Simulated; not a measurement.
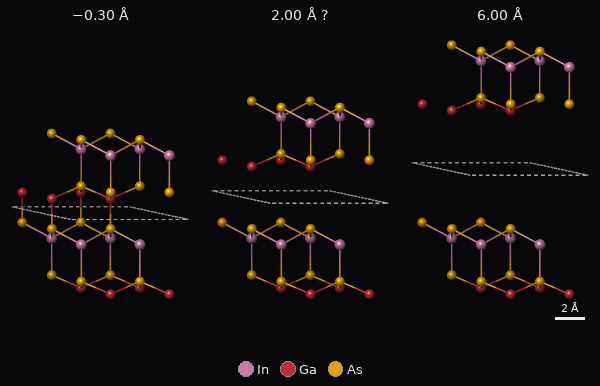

Crystalline InGaAs$_{2}$ (R3m): the crystal is pulled apart rigidly along the normal of the (0 0 −1) plane of the conventional cell, at a cut between a plane of As below and one of Ga above, 2.44 Å apart. One cut stands in each cell, which starts 20.4 Å high; nothing is relaxed, and the dashed outline marks the cut. A ball-and-stick model of the layers on both sides of the cut, seen from the side, nearly along the cut plane.

Level of theory: DFT PBEsol, scalar-relativistic, plane waves, PAW. Settings: plane-wave cutoff 420 eV; k-point mesh 13 × 13 × 3; occupations gaussian; smearing width 0.15 eV; no spin polarisation. Energies (free energies at the smearing named) are counted from the relaxed crystal.

| opening (Å) | ΔE per area (J/m²) |
| --- | --- |
| −0.30 | 0.511 |
| 0.00 | 0.000 |
| 0.25 | 0.170 |
| 0.50 | 0.507 |
| 1.00 | 1.204 |
| 2.00 | ? |
| 3.00 | 2.219 |
| 6.00 | 2.286 |

### One row is withheld. What is its energy?

A straight line between the two neighbours gives 1.712 J/m². A cubic through the four nearest rows (0.50, 1.00, 3.00, 6.00) gives, with Lagrange weights, (−0.5818)(0.507) + (1.2000)(1.204) + (0.4000)(2.219) + (−0.0182)(2.286) = 1.996 J/m². The calculation gives 2.000 J/m², so the cubic is 0.004 J/m² too low and the straight line 0.288 J/m² too low, as the curve bends downwards here.

The whole profile:

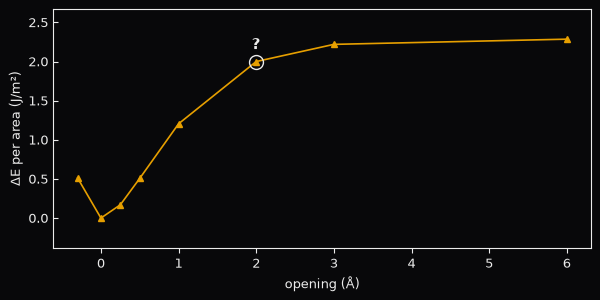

Time and hardware: 8 of the runs behind this (PBEsol single point; inputs of 12 atoms) needed 32 to 67 s of wall time each (median 39 s), on 2 threads of AMD EPYC 9R45 (Zen 5). Launch command: `dft run input.yaml --threads 2 --pin off --max-ram 5120MiB --backend cpu --events-out ev --progress --plain --runs-dir out`. The hosts were shared with other jobs. The program was a development build.
